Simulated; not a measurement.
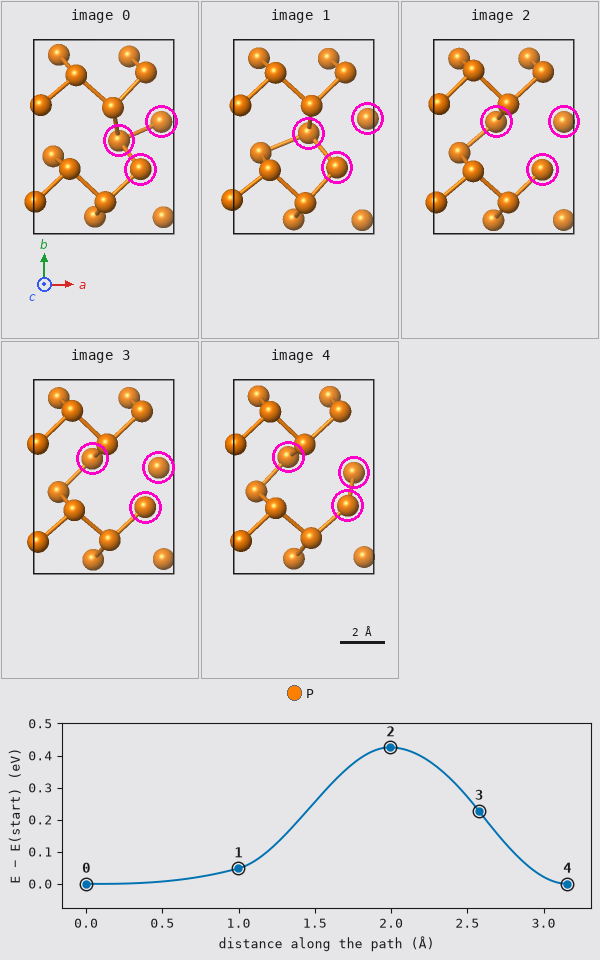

A nudged-elastic-band calculation for a defect cell of composition P with a P vacancy (15 atoms in the cell). Images are numbered from 0 (start) to 4 (end). A ball-and-stick model of the simulation cell (origin moved), seen along the c axis. The atoms that move most are ringed. Bonds to atoms that aren't drawn are left out.

Theory: DFT, PAW plane waves, PBE.

Input file:
```yaml
crystal:
  lattice:
    - [-6.68865, 0.0, -3.2e-07]
    - [0.0, -8.85084, 0.0]
    - [1.67216225, 0.0, 5.30444208]
  atoms:
    - { symbol: P, position: [0.04797313, 0.45405924, 0.19449666] }
    - { symbol: P, position: [0.29959365, 0.29607945, 0.19039083] }
    - { symbol: P, position: [0.45318948, 0.04110539, 0.80709973] }
    - { symbol: P, position: [0.2011496, 0.2074992, 0.80291435] }
    - { symbol: P, position: [0.04722721, 0.95318785, 0.19649997] }
    - { symbol: P, position: [0.29797712, 0.79511195, 0.19937257] }
    - { symbol: P, position: [0.44905035, 0.54234786, 0.80461464] }
    - { symbol: P, position: [0.19958979, 0.70505876, 0.80257541] }
    - { symbol: P, position: [0.55036001, 0.45374153, 0.19891141] }
    - { symbol: P, position: [0.79993275, 0.29879211, 0.20297729] }
    - { symbol: P, position: [0.94945121, 0.04435152, 0.80597444] }
    - { symbol: P, position: [0.54934179, 0.95318512, 0.19889851] }
    - { symbol: P, position: [0.79620632, 0.7968172, 0.19159358] }
    - { symbol: P, position: [0.95325987, 0.54934775, 0.80431841] }
    - { symbol: P, position: [0.69881926, 0.69989384, 0.79749752] }
kpoints:
  mp_grid: { grid: [2, 2, 3] }
magnetization:
  spin_polarized: false
scf:
  occupations: { method: fermi_dirac, width: 0.1 }
hamiltonian:
  pseudopotentials: { kind: paw }
  xc: pbe
basis:
  ecutwfc: 420
neb:
  images: 3
  relax_end_points: true
  climbing: true
  f_tol: 0.1
  max_iterations: 40
  order_check: false
  final_atoms:
    - { symbol: P, position: [0.04797313, 0.45405924, 0.19449666] }
    - { symbol: P, position: [0.29959365, 0.29607945, 0.19039083] }
    - { symbol: P, position: [0.45318948, 0.04110539, 0.80709973] }
    - { symbol: P, position: [0.2011496, 0.2074992, 0.80291435] }
    - { symbol: P, position: [0.04722721, 0.95318785, 0.19649997] }
    - { symbol: P, position: [0.29797712, 0.79511195, 0.19937257] }
    - { symbol: P, position: [0.44905035, 0.54234786, 0.80461464] }
    - { symbol: P, position: [0.19958979, 0.70505876, 0.80257541] }
    - { symbol: P, position: [0.55036001, 0.45374153, 0.19891141] }
    - { symbol: P, position: [0.79993275, 0.29879211, 0.20297729] }
    - { symbol: P, position: [0.70060361, 0.20575542, 0.80835822] }
    - { symbol: P, position: [0.54934179, 0.95318512, 0.19889851] }
    - { symbol: P, position: [0.79620632, 0.7968172, 0.19159358] }
    - { symbol: P, position: [0.95325987, 0.54934775, 0.80431841] }
    - { symbol: P, position: [0.69881926, 0.69989384, 0.79749752] }
```

Command:
```bash
dft run input.yaml --threads 4 --pin off --max-ram 8192MiB --backend cpu --events-out ev --progress --plain --runs-dir out
```

**Read off the barrier and say what moves.**

A P atom travels furthest, 1.77 Å from end to end, along [−2 1 −1], on a path that bends up to 0.17 Å away from the straight line. At the highest image its nearest neighbour (P) is 2.23 Å away, against 2.29 Å at the start, and the surrounding atoms stand up to 0.42 Å off the mean of their end positions. Breaking: 2 P–P (2.29–2.37 → 3.10–3.78 Å). Forming: 2 P–P (3.11–3.56 → 2.21–2.36 Å). The barrier is about 0.43 eV in both directions, with image 2 at the top; the ends have the same energy. The band converged in 10 iterations. The largest component of the band force went from 0.75 to 0.021 eV/Å. The climbing image converged on the top of the path. Its curvatures weren't checked. The force threshold of 0.1 eV/Å is loose, so the barrier is approximate.

Limits of the set-up: the k-point mesh may be coarse for a cell with partly filled bands; the periodic images lie only 5.6 Å apart, so the values are limited by the cell's size.

The run took 2.4 min on 4 threads of Intel(R) Xeon(R) Platinum 8488C (Sapphire Rapids) (shared host), peak memory 1 GiB.
